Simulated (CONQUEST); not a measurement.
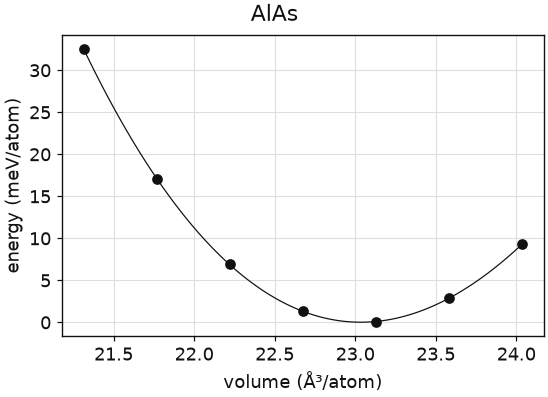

The plot gives the computed energy against volume for AlAs, space group F-43m (No. 216).

Starting cell:
```
As Al
1.0
     4.00279    0.00000    0.00000
     0.00000    4.00279    0.00000
     0.00000    0.00000    5.66080
As Al
2 2
Direct
  0.00000 0.50000 0.25000
  0.50000 0.00000 0.75000
  0.00000 0.00000 0.00000
  0.50000 0.50000 0.50000
```

Method: DFT in numerical atomic orbitals with pseudopotentials, no spin polarisation; energies at scaled volumes of the given cell, shape and fractions fixed, counted from the fit's minimum, third-order Birch-Murnaghan fit (CONQUEST 1.3). Level: PBEsol.

| setting | value |
| --- | --- |
| k mesh | 7×7×5 |
| occupations | Fermi–Dirac |
| smearing width | 0.05 eV |
| potentials | PseudoDojo NC PBEsol |
| program settings | basis DZP, grid points 40,40,60 |

This calculation gives: equilibrium volume 23.03 Å³/atom and bulk modulus 72.6 GPa.

Now Al is replaced by In on all its sites, which gives InAs in the same structure. The second calculation uses k mesh 6×6×5. What happens?

The equilibrium volume rises from 23.03 to 28.45 Å³/atom (+24 %) and the bulk modulus falls from 72.6 to 56.7 GPa (−22 %).

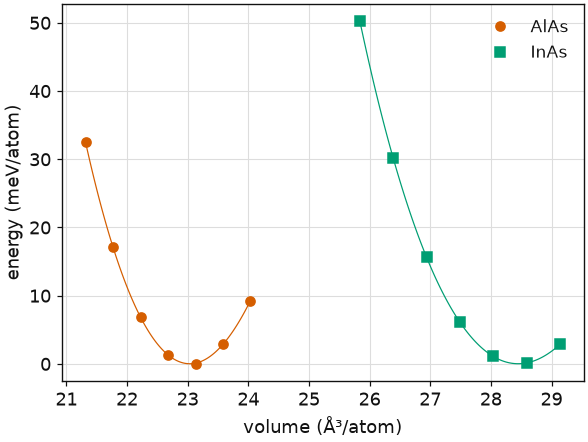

The two results together.

V0 and the bulk modulus come from third-order Birch–Murnaghan fits.

Timing: of two timed runs behind this (PBEsol equation of state), the shorter needed 5.8 min of wall time and the longer 11 min, on one thread of Intel Xeon Platinum 8259CL (Skylake/Cascade Lake) or Intel Xeon Platinum 8559C (Emerald Rapids). The hosts were shared, so the times are rough.
